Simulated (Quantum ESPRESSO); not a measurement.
**Run report: PbS, band-structure run (part 2 of 2)**

The same run, continued: PbS (2 atoms in the cell); Kohn-Sham DFT of a periodic cell, N12, PseudoDojo 0.4.1 SR PBE standard, no spin polarisation (Quantum ESPRESSO 7.5); cutoff 761.92 eV, 8×8×8 k-mesh, fermi-dirac of 0.05 eV. The structure derives from an entry of the Crystallography Open Database.

Geometry of the input (Å; fractional positions):
```
0.0000  2.9657  2.9657
2.9657  0.0000  2.9657
2.9657  2.9657  0.0000
Pb 0.0000  0.0000  0.0000
S  0.5000  0.5000  0.5000
```

**Log, continued**
```
     total energy              =    -163.71878444 Ry
     estimated scf accuracy    <       0.00101438 Ry

     iteration #  4     ecut=    56.00 Ry     beta= 0.50
     Davidson diagonalization with overlap
     ethr =  5.07E-06,  avg # of iterations =  6.3

     total energy              =    -163.71892752 Ry
     estimated scf accuracy    <       0.00002084 Ry

     iteration #  5     ecut=    56.00 Ry     beta= 0.50
     Davidson diagonalization with overlap
     ethr =  1.04E-07,  avg # of iterations =  2.1

     total energy              =    -163.71894632 Ry
     estimated scf accuracy    <       0.00000408 Ry

     iteration #  6     ecut=    56.00 Ry     beta= 0.50
     Davidson diagonalization with overlap
     ethr =  2.04E-08,  avg # of iterations =  2.6

     total energy              =    -163.71895344 Ry
     estimated scf accuracy    <       0.00000041 Ry

     iteration #  7     ecut=    56.00 Ry     beta= 0.50
     Davidson diagonalization with overlap
     ethr =  2.03E-09,  avg # of iterations =  2.8

     total energy              =    -163.71895638 Ry
     estimated scf accuracy    <       0.00000013 Ry

     iteration #  8     ecut=    56.00 Ry     beta= 0.50
     Davidson diagonalization with overlap
     ethr =  6.37E-10,  avg # of iterations =  2.3

     total energy              =    -163.71895718 Ry
     estimated scf accuracy    <       0.00000004 Ry

     iteration #  9     ecut=    56.00 Ry     beta= 0.50
     Davidson diagonalization with overlap
     ethr =  2.07E-10,  avg # of iterations =  3.0

     total energy              =    -163.71895772 Ry
     estimated scf accuracy    <          2.1E-09 Ry

     iteration # 10     ecut=    56.00 Ry     beta= 0.50
     Davidson diagonalization with overlap
     ethr =  1.04E-11,  avg # of iterations =  3.8

     total energy              =    -163.71895786 Ry
     estimated scf accuracy    <          1.1E-09 Ry

     iteration # 11     ecut=    56.00 Ry     beta= 0.50
     Davidson diagonalization with overlap
     ethr =  5.39E-12,  avg # of iterations =  3.0

     End of self-consistent calculation

          k = 0.0000 0.0000 0.0000 (  2445 PWs)   bands (ev):

    -8.3233  -8.3233  -8.3233  -8.3081  -8.3081  -4.8008   2.6130   6.6562
     6.6562   6.6562  13.9727  13.9727  13.9727  15.6457  15.6457  15.6457

          k = 0.0884 0.0884-0.0884 (  2508 PWs)   bands (ev):

    -8.3225  -8.3205  -8.3205  -8.3087  -8.3087  -4.6685   2.1824   6.6965
     6.6965   6.9728  12.7854  13.2177  13.2177  15.5894  16.0107  16.0107

          k = 0.1768 0.1768-0.1768 (  2511 PWs)   bands (ev):

    -8.3263  -8.3263  -8.3211  -8.2978  -8.2978  -4.3009   1.2431   6.8113
     6.8113   7.6045  11.1668  12.0301  12.0301  15.7651  16.8655  16.8655

          k = 0.2652 0.2652-0.2652 (  2488 PWs)   bands (ev):

    -8.3356  -8.3356  -8.3200  -8.2831  -8.2831  -3.8234   0.3085   6.9591
     6.9591   8.2343   9.9144  11.1319  11.1319  16.6115  18.1006  18.1006

          k =-0.3536-0.3536 0.3536 (  2488 PWs)   bands (ev):

    -8.3396  -8.3396  -8.3197  -8.2769  -8.2769  -3.5656  -0.1178   7.0343
     7.0343   8.7176   9.2130  10.7938  10.7938  17.5117  19.0576  19.0576

          k = 0.1768 0.0000 0.0000 (  2533 PWs)   bands (ev):

    -8.3268  -8.3195  -8.3152  -8.3152  -8.3046  -4.6225   2.1262   6.4604
     6.4604   7.4186  11.8568  13.6693  13.6693  14.7324  16.7570  16.7570

          k = 0.2652 0.0884-0.0884 (  2518 PWs)   bands (ev):

    -8.3345  -8.3264  -8.3144  -8.3054  -8.2948  -4.3288   1.5010   6.3557
     6.4299   7.7594  10.8319  12.8239  13.0811  14.8261  17.2477  17.5733

          k = 0.3536 0.1768-0.1768 (  2489 PWs)   bands (ev):

    -8.3475  -8.3229  -8.3212  -8.2949  -8.2809  -3.8768   0.6524   6.4356
     6.4825   7.6786  10.4258  11.9736  12.1406  15.5149  18.0749  18.6481

          k =-0.2652-0.4419 0.4419 (  2490 PWs)   bands (ev):

    -8.3519  -8.3308  -8.3164  -8.2866  -8.2759  -3.5152   0.0585   6.2734
     6.6833   7.7832  10.1148  11.3667  11.8060  16.7154  18.9073  19.2060

          k =-0.1768-0.3536 0.3536 (  2494 PWs)   bands (ev):

    -8.3457  -8.3328  -8.3158  -8.2841  -8.2836  -3.6033   0.1745   6.0019
     6.9744   8.1730   9.8210  11.0125  12.1805  16.9563  17.9598  19.0475

          k =-0.0884-0.2652 0.2652 (  2492 PWs)   bands (ev):

    -8.3327  -8.3274  -8.3187  -8.2995  -8.2892  -4.0391   0.8762   5.9648
     7.0936   8.1552  10.2444  11.2762  12.7179  16.2692  16.7438  18.5069

          k = 0.0000-0.1768 0.1768 (  2521 PWs)   bands (ev):

    -8.3222  -8.3216  -8.3182  -8.3141  -8.2994  -4.4551   1.6735   6.2366
     6.9582   7.5706  11.4812  12.1416  13.2103  15.9430  16.0403  17.1462

          k = 0.3536 0.0000 0.0000 (  2477 PWs)   bands (ev):

    -8.3608  -8.3352  -8.2959  -8.2951  -8.2951  -4.1178   1.4618   6.0045
     6.0045   7.0684  11.2267  13.6673  13.7046  13.7046  18.6715  18.8669

          k = 0.4419 0.0884-0.0884 (  2487 PWs)   bands (ev):

    -8.3833  -8.3348  -8.3014  -8.2865  -8.2788  -3.7410   1.0505   5.7265
     5.8906   6.3214  11.8814  12.9632  13.3949  14.3057  19.2682  19.3194

          k =-0.1768-0.5303 0.5303 (  2490 PWs)   bands (ev):

    -8.3886  -8.3243  -8.3099  -8.2865  -8.2732  -3.3827   0.5340   5.0808
     6.0545   6.5784  11.6627  12.6055  13.0638  15.1961  19.4942  19.6611

          k =-0.0884-0.4419 0.4419 (  2493 PWs)   bands (ev):

    -8.3755  -8.3178  -8.3089  -8.2945  -8.2803  -3.3278   0.3233   4.8215
     6.4547   7.1963  10.9745  11.8033  13.2194  16.7160  18.3115  18.3643

          k = 0.0000-0.3536 0.3536 (  2493 PWs)   bands (ev):

    -8.3523  -8.3233  -8.3095  -8.2930  -8.2929  -3.6381   0.5171   5.1422
     6.9182   7.9571  10.2524  11.2467  13.0730  17.2351  17.5520  18.7212

          k = 0.5303-0.0000 0.0000 (  2478 PWs)   bands (ev):

    -8.4188  -8.3437  -8.2873  -8.2744  -8.2744  -3.4794   1.2692   4.8556
     5.5759   5.5759  13.0028  13.1981  14.1473  14.1473  19.4377  20.2880

          k =-0.0884-0.6187 0.6187 (  2482 PWs)   bands (ev):

    -8.4296  -8.3406  -8.2904  -8.2721  -8.2689  -3.2327   1.1326   4.0953
     5.5778   5.7291  12.7742  13.8108  13.8542  14.4213  20.3501  20.4260

          k = 0.0000-0.5303 0.5303 (  2502 PWs)   bands (ev):

    -8.4108  -8.3259  -8.3011  -8.2817  -8.2733  -3.1654   0.7175   4.0851
     5.8991   6.3203  12.1391  12.9051  13.8288  15.1028  19.1969  19.7448

          k =-0.7071 0.0000 0.0000 (  2498 PWs)   bands (ev):

    -8.4469  -8.3472  -8.2837  -8.2655  -8.2655  -3.1645   1.4589   3.6712
     5.4064   5.4064  12.7801  14.3211  14.4282  14.4282  19.9410  21.0175

          k = 0.3536 0.1768 0.0000 (  2495 PWs)   bands (ev):

    -8.3519  -8.3266  -8.3139  -8.2958  -8.2869  -3.9864   1.0477   5.7308
     6.5967   7.4863  10.8110  12.1930  13.0382  15.1954  18.2041  18.7609

          k =-0.2652-0.4419 0.6187 (  2480 PWs)   bands (ev):

    -8.3657  -8.3216  -8.3160  -8.2908  -8.2803  -3.5644   0.5058   5.4098
     6.1742   7.6022  10.6615  11.9901  12.9146  15.9395  18.6463  19.1840

          k =-0.1768-0.3536 0.5303 (  2494 PWs)   bands (ev):

    -8.3707  -8.3241  -8.3078  -8.2955  -8.2759  -3.3508   0.2384   5.4064
     5.8150   7.7779  10.3897  12.2013  12.8061  16.8860  17.4447  19.8104

          k =-0.1768-0.5303 0.7071 (  2483 PWs)   bands (ev):

    -8.4029  -8.3330  -8.3013  -8.2789  -8.2746  -3.4124   0.8863   4.9662
     5.2695   6.6026  12.2064  13.0118  13.2669  15.0430  19.5962  20.0147

          k =-0.0884-0.4419 0.6187 (  2494 PWs)   bands (ev):

    -8.4027  -8.3209  -8.3065  -8.2904  -8.2699  -3.1965   0.6566   4.4589
     5.1062   7.2617  11.3863  13.0849  13.5342  15.8339  18.1528  20.5028

          k = 0.0000-0.3536 0.5303 (  2482 PWs)   bands (ev):

    -8.3866  -8.3158  -8.3068  -8.2996  -8.2751  -3.2662   0.5040   4.6294
     5.4521   7.7270  10.7177  12.7125  13.3471  17.0265  17.1101  19.8399

          k =-0.7071 0.1768-0.0000 (  2496 PWs)   bands (ev):

    -8.4286  -8.3358  -8.2933  -8.2781  -8.2655  -3.1422   1.0627   3.8797
     5.0899   6.4114  12.7704  12.9689  14.0557  15.1588  19.3732  20.5098

          k =-0.7071 0.3536 0.0000 (  2488 PWs)   bands (ev):

    -8.4067  -8.3075  -8.3075  -8.3064  -8.2655  -3.1184   0.7459   4.4339
     4.4339   7.7497  11.0050  13.4760  13.4760  17.0088  17.0088  20.8619

     the Fermi energy is     8.9653 ev

!    total energy              =    -163.71895789 Ry
     estimated scf accuracy    <          7.4E-11 Ry
     smearing contrib. (-TS)   =      -0.00000479 Ry
     internal energy E=F+TS    =    -163.71895310 Ry

     The total energy is F=E-TS. E is the sum of the following terms:
     one-electron contribution =     -35.98748648 Ry
     hartree contribution      =      30.71677513 Ry
     xc contribution           =     -47.21859766 Ry
     ewald contribution        =    -111.22964409 Ry

     convergence has been achieved in  11 iterations

     Forces acting on atoms (cartesian axes, Ry/au):

     atom    1 type  1   force =    -0.00000000    0.00000000   -0.00000000
     atom    2 type  2   force =     0.00000000    0.00000000   -0.00000000

     Total force =     0.000000     Total SCF correction =     0.000000

     Computing stress (Cartesian axis) and pressure

          total   stress  (Ry/bohr**3)                   (kbar)     P=        6.48
   0.00004404  -0.00000000  -0.00000000            6.48       -0.00       -0.00
  -0.00000000   0.00004404  -0.00000000           -0.00        6.48       -0.00
  -0.00000000  -0.00000000   0.00004404           -0.00       -0.00        6.48

=------------------------------------------------------------------------------=
   JOB DONE.
=------------------------------------------------------------------------------=
```

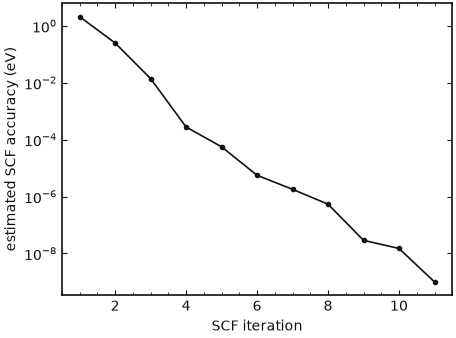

Figure 1. Convergence of the self-consistent field: estimated SCF accuracy against the iteration. The field takes 11 iterations in all.

The N12 band structure behind this (2 atoms in its input) took 26 s (wall time) on one thread of Intel Xeon Platinum 8581C (Emerald Rapids). The host was shared with other jobs, which can slow a run.
